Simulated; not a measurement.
Consider this structure.

```cif
data_structure
_symmetry_space_group_name_H-M 'P 1'
_symmetry_Int_Tables_number 1
_cell_length_a 4.2063
_cell_length_b 4.2063
_cell_length_c 6.9051
_cell_angle_alpha 90.000
_cell_angle_beta 90.000
_cell_angle_gamma 120.000
_cell_volume 105.80
loop_
_atom_site_label
_atom_site_type_symbol
_atom_site_fract_x
_atom_site_fract_y
_atom_site_fract_z
_atom_site_occupancy
In1 In 0.66667 0.33333 0.00017 1
In2 In 0.33333 0.66667 0.50017 1
P1 P 0.66667 0.33333 0.37483 1
P2 P 0.33333 0.66667 0.87483 1
```

Question: Give a crystallographic description of this input.

Answer: Formula: InP. It belongs to space group P6_3mc (No. 186) and has a primitive hexagonal lattice. This arrangement goes by the name wurtzite. The cell comprises 2 formula units: 2 In, 2 P. Each In atom has four P in a tetrahedral arrangement at 2.58 to 2.59 Å around it. P is linked to four In in a tetrahedral arrangement at 2.58 to 2.59 Å. The bonds build a three-dimensional framework.

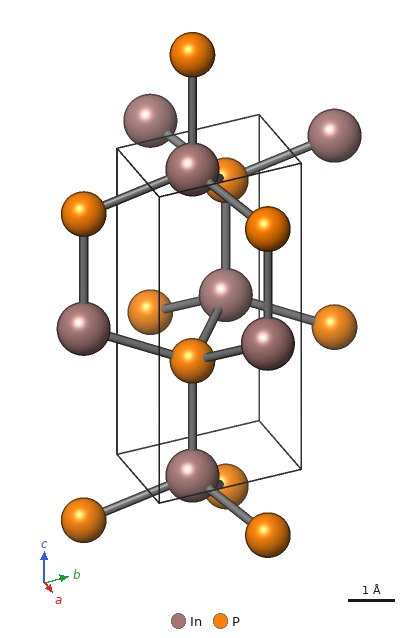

Ball-and-stick model, viewed slightly off an axis. The edges of the conventional unit cell are marked. Atoms outside the box are added where they are bonded to one inside.

The initial geometry was a structure listed in the Materials Project. Earlier steps of the study, as a rule a relaxation of our own, may have changed the cell and positions, so they can lie some per cent off the listed ones. It went into a calculation with the program.

A run of the PBE single point behind this (48 atoms in its input) took 33 s of wall time on 4 threads of Arm Neoverse V1, with a peak memory of 3.1 GiB. The command was `dft run input.yaml --threads 4 --pin off --max-ram 6144MiB --backend cpu --events-out ev --progress --plain --runs-dir out`. The host was shared, so the time is rough. The program was a development build.
